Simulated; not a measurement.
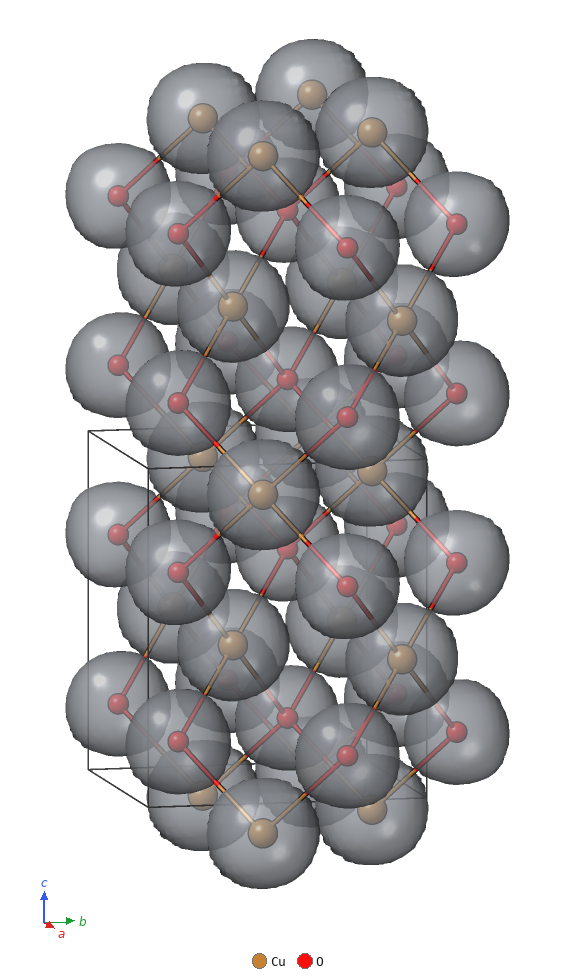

The picture shows: CuO. Isosurface of the valence charge density (pseudo) at 0.8 e/Å³ (grey), seen slightly off an axis. Sticks mark near contacts.

Space group Cccm; a cell that goes back to a database of computed crystals (as listed there, or changed since), not necessarily the ambient phase; computed pressure about −6 GPa in this cell; computed without spin polarisation.

Level of theory: DFT PBEsol, scalar-relativistic, plane waves, PAW.

Core electrons are frozen (PAW), and the valence fields are smoothed inside the atomic spheres.

Input file:

```
crystal:
  lattice:
    - [1.990968, -2.15355, 0.0]
    - [1.990968, 2.15355, 0.0]
    - [0.0, 0.0, 5.155928]
  atoms:
    - { symbol: Cu, position: [0.0, 0.5, 0.0] }
    - { symbol: Cu, position: [0.5, 0.0, 0.5] }
    - { symbol: O, position: [0.5, 0.5, 0.25] }
    - { symbol: O, position: [0.5, 0.5, 0.75] }
basis:
  ecutwfc: 420
kpoints:
  mp_grid: { grid: [14, 14, 8] }
hamiltonian:
  xc: pbesol
scf:
  occupations: { method: gaussian, width: 0.1 }
output:
  forces: true
  stress: true
  eigenvalues: true
  populations: true
  write_density: true
  write_potential: true
  elf: true
  volumetric_format: npy
```

Launched as:

```sh
dft run input.yaml --threads 1 --pin off --max-ram 2560MiB --backend cpu --events-out ev --progress --plain --runs-dir out
```

Below, planes, directions and counts refer to the conventional cell (a = 3.98 Å, b = 4.31 Å, c = 5.16 Å, α = 90.00°, β = 90.00°, γ = 90.00°).

What does this surface tell about the bonding?

Answer. At this value the density breaks into separate islands; it holds about 85 % of the electrons treated as valence (semicore included). It bridges none of the near contacts. It is pinched off along the sampled Cu–O (1.95 Å) contacts. On the grid the lowest density along these lines, outside the cores, is 0.65 e/Å³ (Cu–O, 1.95 Å).

Cost: the PBEsol single point behind this (4 atoms in its input) took 46 s on one thread of AMD EPYC (Zen 3), with a peak memory of 0.54 GiB. The host was shared, so the time is rough. The program was a development build.
